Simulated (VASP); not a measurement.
## As: geometry relaxation (part 2 of 2)

The same run, continued: As (Pm-3m, 1 atom in the cell); Kohn-Sham DFT of a periodic cell, LAK, VASP PAW PBE potentials, recommended, no spin polarisation (VASP 6.6.1); cutoff 600 eV, 10×10×10 k-mesh, Gaussian smearing of 0.05 eV. The structure derives from a Materials Project entry.

Geometry of the input (Å; fractional positions):
```
2.7037  0.0000  0.0000
0.0000  2.7037  0.0000
0.0000  0.0000  2.7037
As 0.5000  0.5000  0.5000
```

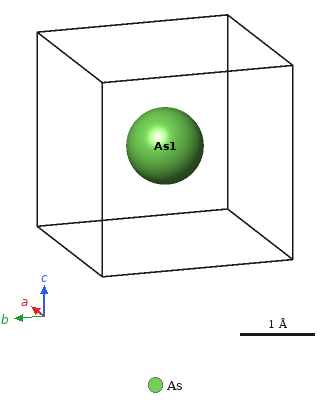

Fig. 1: The geometry at step 1 of the log (ball-and-stick view of the cell of the calculation, seen at an oblique angle; atoms are numbered from 1 in the order of the input).

## Parts of OUTCAR, continued
```
   k-points           NKPTS =     56   k-points in BZ     NKDIM =     56   number of bands    NBANDS=      6
   number of dos      NEDOS =    301   number of ions     NIONS =      1
   total plane-waves  NPLWV =  13824
   dimension x,y,z NGX =    24 NGY =   24 NGZ =   24
   dimension x,y,z NGXF=    48 NGYF=   48 NGZF=   48
   ions per type =               1
   NGX,Y,Z   is equivalent  to a cutoff of  14.76, 14.76, 14.76 a.u.
   NGXF,Y,Z  is equivalent  to a cutoff of  29.51, 29.51, 29.51 a.u.
 SYSTEM =  As
   PREC   = accura    normal or accurate (medium, high low for compatibility)
   ISTART =      0    job   : 0-new  1-cont  2-samecut
   ICHARG =      2    charge: 1-file 2-atom 10-const
   ISPIN  =      1    spin polarized calculation?
   LNONCOLLINEAR =      F non collinear calculations
   LSORBIT =      F    spin-orbit coupling
   LASPH  =      T    aspherical Exc in radial PAW
   ENCUT  =  600.0 eV  44.10 Ry    6.64 a.u.   5.40  5.40  5.40*2*pi/ulx,y,z
   NELM   =    100;   NELMIN=  2; NELMDL= -5     # of ELM steps
   EDIFF  = 0.1E-05   stopping-criterion for ELM
   LREAL  =      F    real-space projection
   EDIFFG = -.5E-02   stopping-criterion for IOM
   NSW    =     60    number of steps for IOM
   IBRION =      2    ionic relax: 0-MD 1-quasi-New 2-CG
   NFREE  =      1    steps in history (QN), initial steepest desc. (CG)
   ISIF   =      3    stress and relaxation
   ISYM   =      2    0-nonsym 1-usesym 2-fastsym
   POTIM  = 0.5000    time-step for ionic-motion
   TEBEG  =    0.0;   TEEND  =   0.0 temperature during run
   PSTRESS=    0.0 pullay stress
   NELECT =       5.0000    total number of electrons
   NUPDOWN=      -1.0000    fix difference up-down
   EMIN   =  10.00;   EMAX   =-10.00  energy-range for DOS
   EFERMI =   0.00;   METHOD = LEGACY
   ISMEAR =     0;   SIGMA  =   0.05  broadening in eV -4-tet -1-fermi 0-gaus
   EFERMI_NEDOS =   21; number of points for ismear=-14 and -15
   IALGO  =     38    algorithm
   IMIX   =      4    mixing-type and parameters
     AMIX     =   0.40;   BMIX     =  1.00
     AMIX_MAG =   1.60;   BMIX_MAG =  1.00
  volume/ion in A,a.u.               =      19.76       133.37
  Fermi-wavevector in a.u.,A,eV,Ry     =   1.035403  1.956627 14.586243  1.072059
  Thomas-Fermi vector in A             =   2.169744
   LORBIT       =      0    0 simple, 1 ext, 2 COOP (PROOUT), +10 PAW based schemes
   METAGGA = LAK    functional components
   LHFCALC =     F    Hartree Fock is set to
   AEXX    =    0.0000 exact exchange contribution
   IVDW    =     0    specifies the selected vdW correction
   LEPSILON=     F    determine dielectric tensor
   LRPA    =     F    only Hartree local field effects (RPA)
 conjugate gradient relaxation of ions
 non-spin polarized calculation
 Gauss-broadening in eV      SIGMA  =   0.05
  energy-cutoff  :      600.00
  volume of cell :       19.76
 maximum number of plane-waves:       691
 NGX is ok and might be reduce to    24
   NGX = 11   NGY = 11   NGZ = 11

--------------------------------------- Ionic step        1  -------------------------------------------

 number of electron       5.0000001 magnetization

 Free energy of the ion-electron system (eV)
  ---------------------------------------------------
  ext. energy  EPLUGINS =         0.00000000
  ---------------------------------------------------
  free energy    TOTEN  =        13.40039189 eV

  energy without entropy =       13.40084326  energy(sigma->0) =       13.40061758

------------------------ aborting loop because EDIFF is reached ----------------------------------------

  FORCE on cell =-STRESS in cart. coord.  units (eV):
  Direction    XX          YY          ZZ          XY          YZ          ZX
  --------------------------------------------------------------------------------------
  -------------------------------------------------------------------------------------
  Total        0.3421975      0.3421975      0.3421975     -0.0000000     -0.0000000     -0.0000000
  in kB       27.7409092     27.7409092     27.7409092     -0.0000000     -0.0000000     -0.0000000
  external PRESSURE =      27.7409092 kB  Pullay stress =       0.0000000 kB

 VOLUME and BASIS-vectors are now :
 -----------------------------------------------------------------------------
  energy-cutoff  :      600.00
  volume of cell :       19.76
      direct lattice vectors                 reciprocal lattice vectors
     2.703681744  0.000000000  0.000000000     0.369866018  0.000000000  0.000000000
     0.000000000  2.703681744  0.000000000     0.000000000  0.369866018  0.000000000
     0.000000000  0.000000000  2.703681744     0.000000000  0.000000000  0.369866018

 POSITION                                       TOTAL-FORCE (eV/Angst)
 -----------------------------------------------------------------------------------
      1.35184      1.35184      1.35184         0.000000      0.000000      0.000000
 -----------------------------------------------------------------------------------
    total drift:                                0.000000     -0.000000     -0.000000

  FREE ENERGIE OF THE ION-ELECTRON SYSTEM (eV)
  ---------------------------------------------------
  free  energy   TOTEN  =        13.4003918936 eV

  energy  without entropy=       13.4008432612  energy(sigma->0) =       13.40061758

--------------------------------------- Ionic step        2  -------------------------------------------

 number of electron       5.0000000 magnetization

------------------------ aborting loop because EDIFF is reached ----------------------------------------

  FORCE on cell =-STRESS in cart. coord.  units (eV):
  Direction    XX          YY          ZZ          XY          YZ          ZX
  --------------------------------------------------------------------------------------
  -------------------------------------------------------------------------------------
  Total       -0.1858935     -0.1858935     -0.1858935      0.0000000     -0.0000000      0.0000000
  in kB      -14.3474603    -14.3474603    -14.3474603      0.0000000     -0.0000000      0.0000000
  external PRESSURE =     -14.3474603 kB  Pullay stress =       0.0000000 kB

 VOLUME and BASIS-vectors are now :
 -----------------------------------------------------------------------------
  energy-cutoff  :      600.00
  volume of cell :       20.76
      direct lattice vectors                 reciprocal lattice vectors
     2.748315515 -0.000000000 -0.000000000     0.363859242  0.000000000  0.000000000
    -0.000000000  2.748315515 -0.000000000     0.000000000  0.363859242  0.000000000
    -0.000000000 -0.000000000  2.748315515     0.000000000  0.000000000  0.363859242

 POSITION                                       TOTAL-FORCE (eV/Angst)
 -----------------------------------------------------------------------------------
      1.37416      1.37416      1.37416         0.000000     -0.000000      0.000000
 -----------------------------------------------------------------------------------
    total drift:                                0.000000     -0.000000     -0.000000

  FREE ENERGIE OF THE ION-ELECTRON SYSTEM (eV)
  ---------------------------------------------------
  free  energy   TOTEN  =        13.3969066747 eV

  energy  without entropy=       13.3973843331  energy(sigma->0) =       13.39714550

--------------------------------------- Ionic step        3  -------------------------------------------

 number of electron       5.0000001 magnetization

 Free energy of the ion-electron system (eV)
  ---------------------------------------------------
  ext. energy  EPLUGINS =         0.00000000
  ---------------------------------------------------
  free energy    TOTEN  =        13.39519369 eV

  energy without entropy =       13.39564735  energy(sigma->0) =       13.39542052

 E-fermi :   5.8513     XC(G=0): -10.4957     alpha+bet :-10.8212

 val. band max:        5.5059779898   @ k =   0.5000   0.3000   0.3000
 cond. band min:       5.8513207542   @ k =   0.2000   0.2000   0.2000
 fundamental gap:      0.3453427644
 Fermi energy:         5.8512681359

 k-point     1 :       0.0000    0.0000    0.0000
  band No.  band energies     occupation
      1      -9.6073      2.00000
      2      10.1304      0.00000
      3      10.1304      0.00000
      4      10.1304      0.00000
      5      14.4774      0.00000
      6      14.4774      0.00000

 k-point     2 :       0.1000    0.0000    0.0000
  band No.  band energies     occupation
      1      -9.4192      2.00000
      2       8.0303      0.00000
      3      10.2967      0.00000
      4      10.2967      0.00000
      5      14.6415      0.00000
      6      16.0093      0.00000

 k-point     3 :       0.2000    0.0000    0.0000
  band No.  band energies     occupation
      1      -8.8658      2.00000
      2       4.8838      2.00000
      3      10.7709      0.00000
      4      10.7709      0.00000
      5      15.1190      0.00000
      6      17.1851      0.00000

 k-point     4 :       0.3000    0.0000    0.0000
  band No.  band energies     occupation
      1      -7.9962      2.00000
      2       2.0121      2.00000
      3      11.4635      0.00000
      4      11.4635      0.00000
      5      15.8480      0.00000
      6      18.2480      0.00000

 k-point     5 :       0.4000    0.0000    0.0000
  band No.  band energies     occupation
      1      -6.9845      2.00000
      2      -0.2335      2.00000
      3      12.1616      0.00000
      4      12.1616      0.00000
      5      16.6439      0.00000
      6      19.5977      0.00000

 [... the levels of 18 k-points are left out ...]

 k-point    24 :       0.3000    0.1000    0.1000
  band No.  band energies     occupation
      1      -7.6183      2.00000
      2       2.3546      2.00000
      3       9.3258      0.00000
      4       9.9963      0.00000
      5      18.6707      0.00000
      6      19.2695      0.00000

 [... further k-points ...]

------------------------ aborting loop because EDIFF is reached ----------------------------------------

  FORCE on cell =-STRESS in cart. coord.  units (eV):
  Direction    XX          YY          ZZ          XY          YZ          ZX
  --------------------------------------------------------------------------------------
  -------------------------------------------------------------------------------------
  Total        0.0028243      0.0028243      0.0028243      0.0000000      0.0000000      0.0000000
  in kB        0.2219925      0.2219925      0.2219925      0.0000000      0.0000000      0.0000000
  external PRESSURE =       0.2219925 kB  Pullay stress =       0.0000000 kB

 VOLUME and BASIS-vectors are now :
 -----------------------------------------------------------------------------
  energy-cutoff  :      600.00
  volume of cell :       20.38
      direct lattice vectors                 reciprocal lattice vectors
     2.731681606 -0.000000000 -0.000000000     0.366074874  0.000000000  0.000000000
    -0.000000000  2.731681606 -0.000000000     0.000000000  0.366074874  0.000000000
    -0.000000000 -0.000000000  2.731681606     0.000000000  0.000000000  0.366074874

 POSITION                                       TOTAL-FORCE (eV/Angst)
 -----------------------------------------------------------------------------------
      1.36584      1.36584      1.36584         0.000000     -0.000000      0.000000
 -----------------------------------------------------------------------------------
    total drift:                                0.000000     -0.000000     -0.000000

  FREE ENERGIE OF THE ION-ELECTRON SYSTEM (eV)
  ---------------------------------------------------
  free  energy   TOTEN  =        13.3951936883 eV

  energy  without entropy=       13.3956473478  energy(sigma->0) =       13.39542052

 reached required accuracy - stopping structural energy minimisation
```

## CONTCAR
```
As
   1.00000000000000
     2.7316816058339213   -0.0000000000000000   -0.0000000000000000
    -0.0000000000000000    2.7316816058339213   -0.0000000000000000
    -0.0000000000000000   -0.0000000000000000    2.7316816058339213
  As
     1
Direct
     0.5000000000000000    0.5000000000000000    0.5000000000000000

  0.00000000E+00  0.00000000E+00  0.00000000E+00
```

## Trajectory as extended XYZ (Å, eV, eV/Å), 3 frames, from step=0 to step=2
```
1
Lattice="2.7037 0.0000 0.0000 0.0000 2.7037 0.0000 0.0000 0.0000 2.7037" Properties=species:S:1:pos:R:3:forces:R:3 step=0 energy=13.40039
As    1.3518    1.3518    1.3518    0.0000   0.0000   0.0000
1
Lattice="2.7483 -0.0000 -0.0000 -0.0000 2.7483 -0.0000 -0.0000 -0.0000 2.7483" Properties=species:S:1:pos:R:3:forces:R:3 step=1 energy=13.39691
As    1.3742    1.3742    1.3742    0.0000   0.0000   0.0000
1
Lattice="2.7317 -0.0000 -0.0000 -0.0000 2.7317 -0.0000 -0.0000 -0.0000 2.7317" Properties=species:S:1:pos:R:3:forces:R:3 step=2 energy=13.39519
As    1.3658    1.3658    1.3658    0.0000   0.0000   0.0000
```

Command: `mpirun -np 1 vasp_std > vasp.out`.
